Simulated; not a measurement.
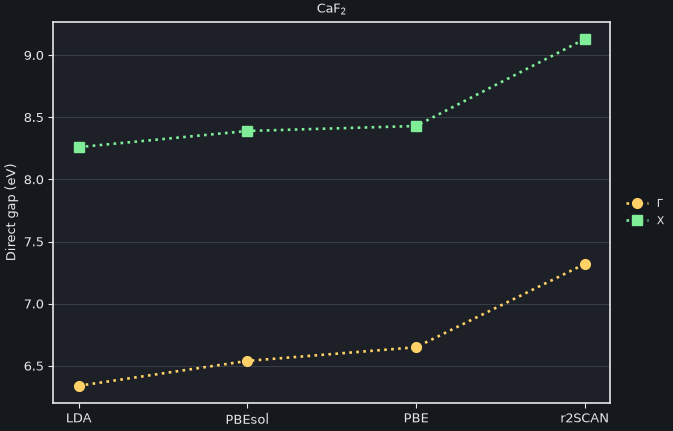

Direct gap at each named k point, by several methods on one cell of CaF2, space group Pmc2_1 (No. 26), 6 atoms in the cell; a = 3.53 Å, b = 4.17 Å, c = 5.98 Å, α = 90.00°, β = 90.00°, γ = 90.00°. All runs are without spin-orbit coupling and carry no moments. In reduced coordinates of the cell that was run, X is (0.5, 0, 0). The smallest gap is indirect or lies off these points.

```csv
method,program,Γ (eV),X (eV)
LDA,unnamed code,6.34,8.26
PBEsol,unnamed code,6.54,8.39
PBE,unnamed code,6.65,8.43
r2SCAN,unnamed code,7.32,9.13
```

**What does HSE06 give? It was run as: HSE06, built-in PAW, 6×4×4 k mesh, 420 eV cutoff, Fermi-Dirac smearing of 0.05 eV.**

Exact exchange opens the gap over the semilocal values shown, the highest of which is 7.32 eV (r2SCAN) at Γ. HSE06 gives 8.79 eV at Γ and 10.89 eV at X, which is +2.14 eV from PBE at Γ.

**Does HSE06 open these direct gaps by one amount over PBE?**

The shifts are +2.14 eV at Γ and +2.46 eV at X: a spread of 0.32 eV on a mean of 2.30 eV, so one shift describes them only roughly.

**How do the methods rank at Γ?**

From low to high: LDA 6.34, PBEsol 6.54, PBE 6.65, r2SCAN 7.32, HSE06 8.79 eV.

Settings. LDA: built-in PAW, 8×7×5 k mesh, 420 eV cutoff, Fermi-Dirac smearing of 0.05 eV. PBEsol: PBEsol with D4 dispersion, built-in PAW, 8×7×5 k mesh, 420 eV cutoff, Gaussian smearing of 0.05 eV. PBE: built-in PAW, 8×7×5 k mesh, 420 eV cutoff, Fermi-Dirac smearing of 0.05 eV. r2SCAN: built-in PAW, 8×7×5 k mesh, 500 eV cutoff, Fermi-Dirac smearing of 0.05 eV.

The usual form of CaF2 is fluorite. LDA, PBEsol, r2SCAN and HSE06: the PAW data sets were made with another functional. LDA, GGA and most meta-GGA functionals understate gaps. Over all k points computed the smallest gap is 5.95 eV in LDA, 6.16 eV in PBEsol (mesh alone), 6.28 eV in PBE (mesh alone), 6.94 eV in r2SCAN and 8.42 eV in HSE06 (mesh alone), and a mesh with an odd division can miss a smaller one.

Wall times with 6 atoms in the input: PBE single point, 9.2 s on 2 threads; PBEsol+D4 single point, 9.9 s on 2 threads; LDA band structure, 37 s on one thread; HSE06 band structure, 57 s on one NVIDIA H100 GPU, with 2 threads; r2SCAN band structure, 64 s on one thread. They ran on 1 to 2 threads of various AMD EPYC, Arm Neoverse and Intel Xeon processors, plus one NVIDIA H100 GPU for one of the runs. Launch command of the longest: `dft run input.yaml --threads 1 --pin off --max-ram 3584MiB --backend cpu --events-out ev --progress --plain --runs-dir out`. This isn't a like-for-like benchmark. The hosts were shared, so the times are rough. The program was a development build.
